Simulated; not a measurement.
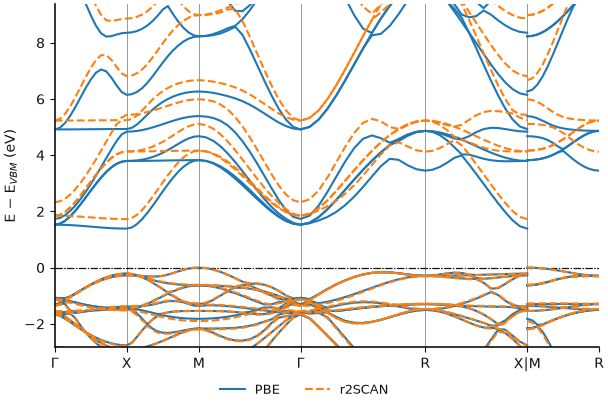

Band structures of cubic perovskite-type NbAgO₃, space group Pm-3m, 5 atoms in the cell (cubic a = 4.024 Å), by two methods on the same cell. Each is counted from its own valence-band top.

How do the methods compare?

Answer. PBE gives a gap of 1.39 eV along the path and r2SCAN gives a gap of 1.73 eV along the path. Over the top 3 filled bands the two differ by 0.01 eV on average.

Settings. PBE: built-in PAW, no spin polarisation, no spin-orbit coupling, 7×7×7 k mesh, 420 eV cutoff, Fermi-Dirac smearing of 0.05 eV. r2SCAN: built-in PAW, no spin polarisation, no spin-orbit coupling, 7×7×7 k mesh, 500 eV cutoff, Fermi-Dirac smearing of 0.05 eV.

The cell is at −9 GPa in r2SCAN and −4 GPa in PBE. LDA, GGA and most meta-GGA functionals understate gaps. The cell comes from a database of computed structures, and whether it is the stable form of this composition wasn't checked. r2SCAN: the PAW data sets were made with another functional.

Wall-clock times with 5 atoms in the input: PBE band structure, 4.9 s on 2 threads of AMD EPYC 7R43 (Zen 3); r2SCAN band structure, 9.1 s on 2 threads of Intel Xeon Platinum 8375C (Ice Lake). Each time covers all that its run computed. The hosts were shared, so the times are rough. The program was a development build.
